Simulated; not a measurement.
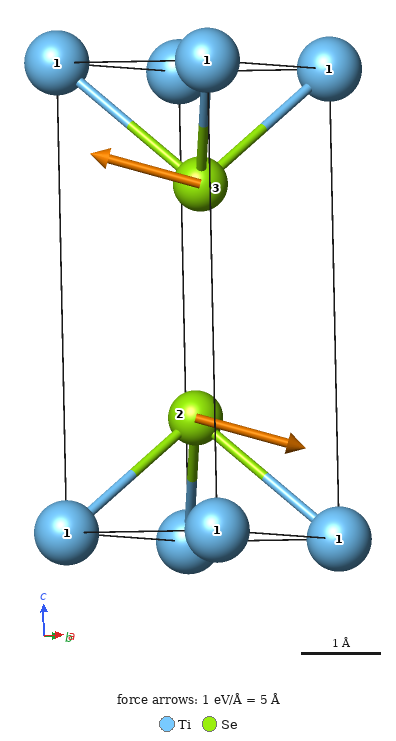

A changed version of solid TiSe2 (set up in P-3m1), with the computed forces as orange arrows. Besides, the cell is strained by −3.0 % along [3 2 1] and +1.5 % across it (volume −0.1 %). A ball-and-stick model of the cell of the calculation, seen from a free direction.

All numbers below come from DFT, PBEsol, PAW with the program's default frozen-core files, scalar-relativistic. Settings: plane-wave cutoff 420 eV; k-point mesh 12 × 12 × 6; occupations fermi dirac; smearing width 0.03 eV; no spin polarisation.

Question: Where do the forces point?

Answer: The atoms keep their fractional coordinates. No relaxation follows. Energy change: +8.5 meV per atom. Pressure: −2.3 GPa before, −2.1 GPa after. The principal stresses (compression positive) are 1.1 GPa along [3 3 2], −3.5 GPa roughly along [−1 3 −1], −4.0 GPa roughly along [3 1 −1]. The largest forces, 0.29 eV/Å, act on Se2 and Se3; on Se2 it points roughly along [1 1 0]. Some distances before and after: Se–Ti 2.553 → 2.516 to 2.582 Å. The space group (tolerance 0.01 Å) goes from P-3m1 (No. 164) to P-1 (No. 2).

Limits of the set-up: without a dispersion correction the spacing of layers or molecules that only dispersion holds together is unreliable.

Run times: of two timed runs behind this (inputs of 3 atoms), the shorter needed 24 s of wall time and the longer 46 s, on one thread of Intel Xeon 6975P-C (Granite Rapids) or Intel Xeon Platinum 8375C (Ice Lake). Launch command: `dft run input.yaml --threads 1 --pin off --max-ram 6144MiB --backend cpu --events-out ev --progress --plain --runs-dir out`. The hosts were shared, and the program was a development build.
